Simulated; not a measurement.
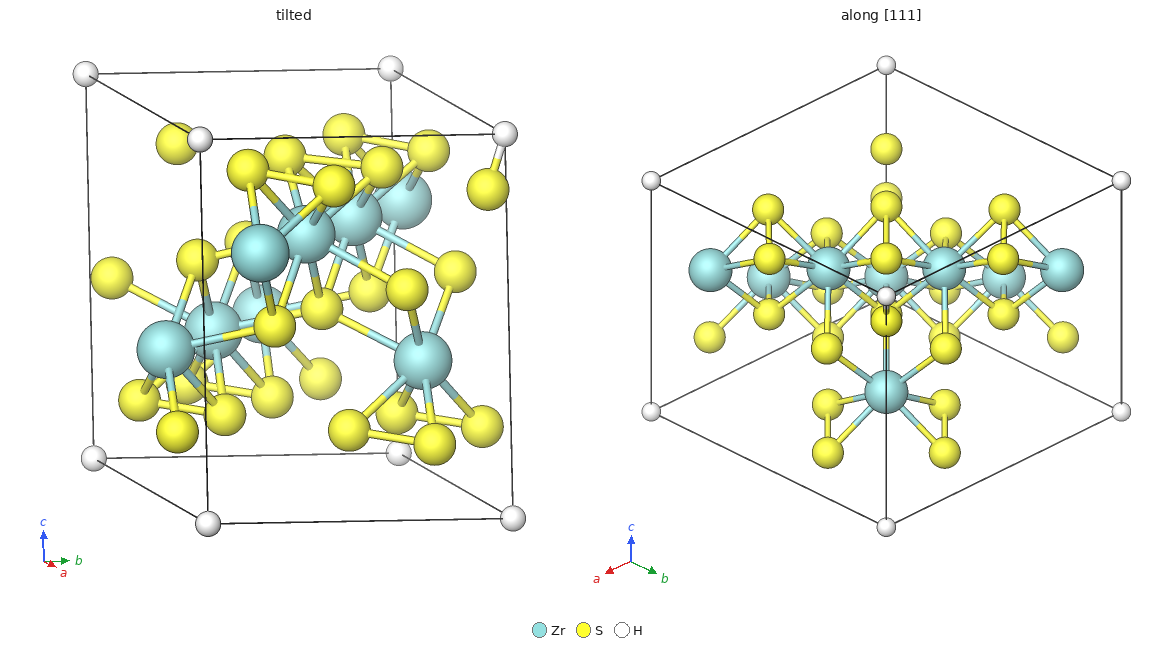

The crystal in a ball-and-stick representation, seen slightly off an axis and along [111]. Lines trace the edges of the simulation cell.

- It has the composition Zr₈HS₂₄.
- It has 33 atoms to the cell (8 Zr, 1 H, 24 S).
- About every Zr there are eight S. Around each H lies one S. Not all metal-metal contacts are counted.
- The bonds build Zr8HS24 layers parallel to (001).

Origin of the cell: a structure listed in the Materials Project, repeated into a supercell with a point defect put in. The atoms were relaxed in a fixed cell with DFT PBE+D3(BJ), scalar-relativistic, plane waves, PAW.

Run time: the PBE+D3(BJ) relaxation behind this needed 84 s (wall time) on 4 threads of Intel Xeon Platinum 8375C (Ice Lake). Shared host; development build.
